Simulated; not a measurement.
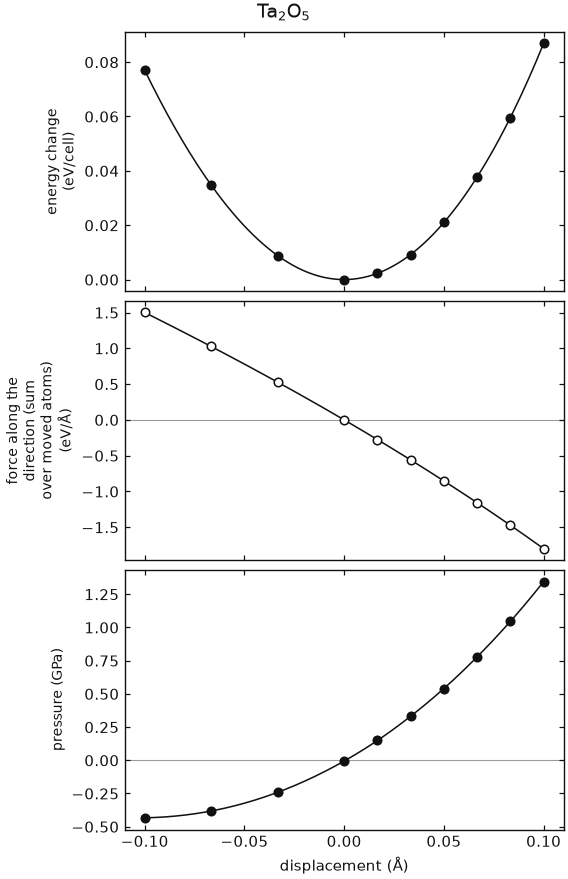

Figure. Energy change, force along the direction (sum over moved atoms) and pressure against displacement for Ta₂O₅, space group C2 (No. 5).

The energy rises on both sides of the starting structure, which is therefore the lowest of these points. The energy change is 0.0770 eV/cell at displacement −0.1000 Å and 0.0869 eV/cell at 0.1000 Å; the lowest computed point is at displacement 0.0000 Å (0.0000 eV/cell). The force along the direction (sum over moved atoms) falls from 1.50 eV/Å at displacement −0.1000 Å to −1.80 eV/Å at 0.1000 Å, and changes sign near 0.000 Å. The pressure rises from −0.433 GPa at displacement −0.1000 Å to 1.345 GPa at 0.1000 Å, and changes sign near 0.001 Å. The harmonic force constant k (E = k x²/2 near the start) is 16.3 eV/Å².

Computed with an electronic-structure code: one atom of a crystal moved along a line, all else fixed, by plane-wave density functional theory with PAW datasets, free energies less that of the undisturbed cell, pressure positive in compression; scalar-relativistic. Level: PBEsol, no spin polarisation.

- wave cutoff: 420 eV
- k mesh: 8×8×6
- occupations: Gaussian
- smearing width: 0.05 eV
- k shift: (0, 0, 0) (mesh steps)
- start: relaxed
- moved atom: 5
- direction: (−0.5933, −0.6331, −0.4972) (Cartesian unit vector)

The given structure:
```xyz
7
Lattice="2.9621 -2.5380 0.0167 2.9621 2.5380 0.0167 -2.6788 0.0000 5.0873" Properties=species:S:1:pos:R:3 pbc="T T T"
Ta    0.3492   -0.2037    1.4931
Ta    2.8963   -0.2037    3.6276
O     0.7944   -1.0381    3.3286
O    -1.5155   -0.3282    4.8709
O     1.6227    1.1553    2.5603
O     4.7610   -0.3282    0.2497
O     2.4511   -1.0381    1.7921
```

Run times: 10 of the runs behind this (PBEsol single point; inputs of 7 atoms) took 24 to 35 s of wall time each (median 25 s), on 2 threads of Arm Neoverse V1 or Intel Xeon Platinum 8259CL (Skylake/Cascade Lake). Launch command: `dft run input.yaml --threads 2 --pin off --max-ram 5120MiB --backend cpu --events-out ev --progress --plain --runs-dir out`. The hosts were shared with other jobs. The program was a development build.
